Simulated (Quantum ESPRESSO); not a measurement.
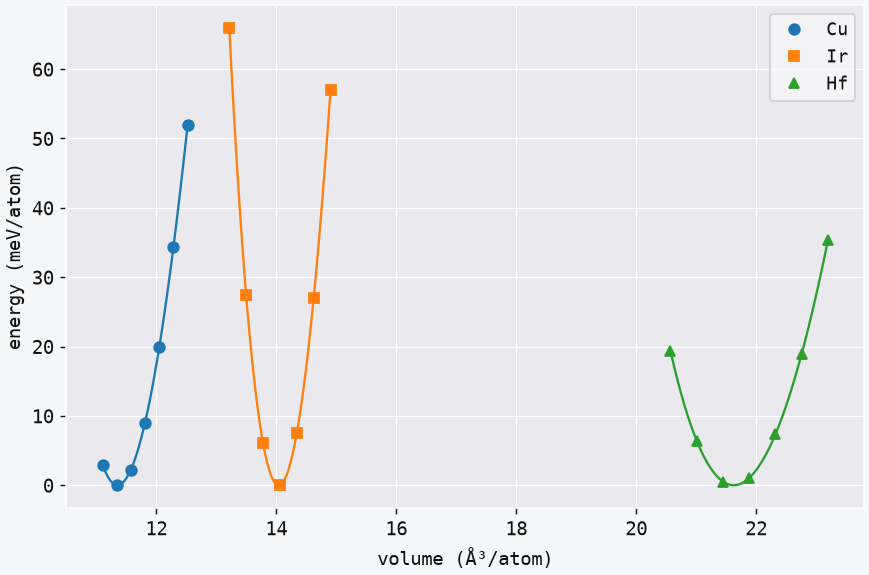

Energy against volume, with one curve for each element, for Cu, Hf and Ir (all in space group Fm-3m (No. 225)).

Settings that differ: Cu: density cutoff 6100 eV, wave cutoff 762 eV, k mesh 13×13×13; Ir: density cutoff 4900 eV, wave cutoff 612 eV, k mesh 12×12×12; Hf: density cutoff 4900 eV, wave cutoff 612 eV, k mesh 10×10×10.

The fitted equilibrium volumes, smallest first, are Cu 11.350, Ir 14.038, Hf 21.625 Å³/atom. The fitted bulk moduli, smallest first, are Hf 111.2, Cu 167.3, Ir 387.4 GPa.

Computed with Quantum ESPRESSO 7.5: plane-wave DFT, no spin polarisation; energies at scaled volumes of the given cell, shape and fractions fixed, counted from the fit's minimum, third-order Birch-Murnaghan fit. Level: PBEsol.

```csv
setting,value
occupations,Fermi–Dirac
smearing width,0.05 eV
potentials,GBRV 1.5 PBEsol
```

Time and hardware: 3 timed runs behind this (PBEsol equation of state) took 28 to 66 s of wall time each, on 2 MPI ranks of various Arm Neoverse and Intel Xeon processors. Launch command: `OMP_NUM_THREADS=1 mpirun -n 2 pw.x -nk 2 -in pw.in > pw.out`. The hosts were shared, so the times are rough.
